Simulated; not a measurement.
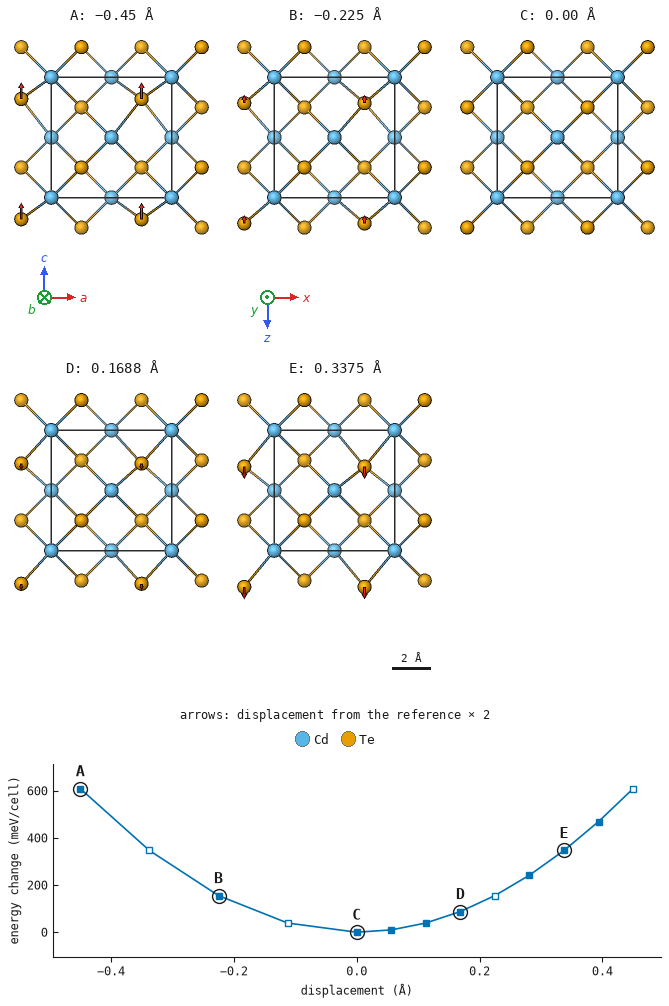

Crystalline CdTe (F-43m): a Te atom (one in each cell of 8 atoms) is moved along Cartesian [0 0 1], all else fixed. The lettered frames are marked on the plot. Hollow markers are points alike by symmetry, not computed again. Style: ball-and-stick. Shown: the cell of the calculation, along the b axis. Red arrows: displacements from the reference.

Method: DFT PBEsol, scalar-relativistic, plane waves, PAW. Set-up: plane-wave cutoff 420 eV; k-point mesh 4 × 4 × 4; occupations gaussian; smearing width 0.05 eV; no spin polarisation. Energies (free energies at the smearing named) are counted from the relaxed crystal.

**Describe the profile.**

Of the computed points the lowest is at the displacement 0.00 Å, 0 meV/cell. A fit over the points gives a curvature at zero of about 6.2 eV/Å². The well is symmetric. At the highest point the shortest interatomic distance is 2.58 Å, against 2.81 Å in the reference. The distortion takes the space group from F-43m to Cmm2.

The computed points:

```tsv
displacement (Å)	energy change (meV/cell)
−0.4500	609
−0.3375	347
−0.2250	155
−0.1125	39
0.0000	0
0.0563	10
0.1125	39
0.1688	88
0.2250	155
0.2813	242
0.3375	347
0.3938	469
0.4500	609
```

Points that are alike by symmetry were computed once.

Time and hardware: 9 of the runs behind this (PBEsol single point; inputs of 8 atoms) needed 6.2 to 14 s of wall time each (median 9.9 s), on one thread of AMD EPYC 9R45 (Zen 5). Launch command: `dft run input.yaml --threads 1 --pin off --max-ram 2560MiB --backend cpu --events-out ev --progress --plain --runs-dir out`. The hosts were shared, so the times are rough. The program was a development build.
